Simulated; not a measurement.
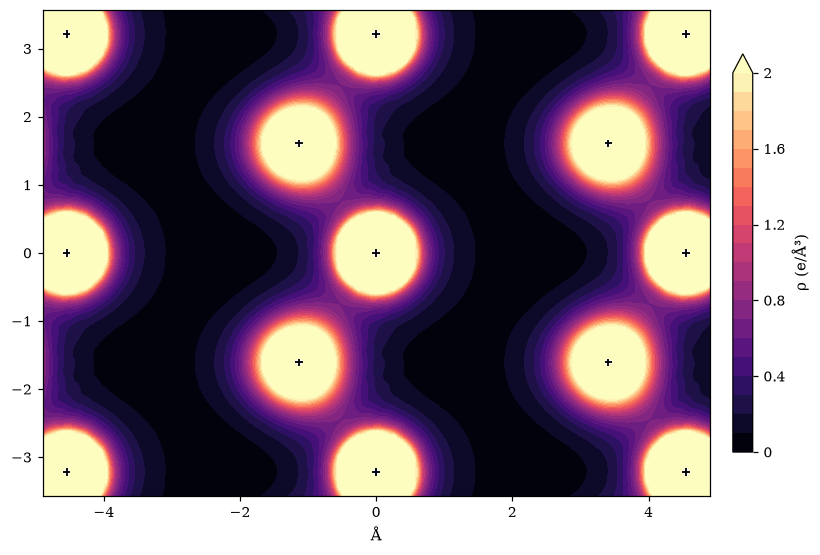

The valence electron density on a plane through atoms (crosses mark nuclei in the plane).

The calculation used an electronic-structure code, DFT PBE, scalar-relativistic, plane waves, PAW.

Candidates:
A. GaN, a = 4.55 Å, b = 4.55 Å, c = 4.55 Å, α = 90.00°, β = 90.00°, γ = 90.00°. Space group F-43m; a structure from a database of computed crystals, not necessarily the ambient phase.
B. Ti3Sn, a = 5.92 Å, b = 5.92 Å, c = 4.76 Å, α = 90.00°, β = 90.00°, γ = 120.00°. Space group P6₃/mmc; a structure from a database of computed crystals, not necessarily the ambient phase; computed without spin polarisation.
C. LaS (slab), a = 4.16 Å, b = 5.88 Å, c = 27.48 Å, α = 90.00°, β = 90.00°, γ = 90.00°. Not relaxed (largest force component 0.8 eV/Å); computed without spin polarisation.

Which candidate gave the map?

Answer. Candidate A: GaN on the (110) plane of the conventional cell, which holds Ga and N. Ga–N (1.97 Å): ρ is about 0.71 e/Å³ halfway.

Wall time of the runs: PBE cell relaxation (2 runs, 2 to 8 atoms), 13 s to 2.5 min each on 1 to 2 threads; PBE single point (14 atoms), 6.2 min on one thread. They ran on AMD EPYC (Zen 3) or Arm Neoverse V1. This isn't a like-for-like benchmark. The hosts were shared, and the program was a development build.
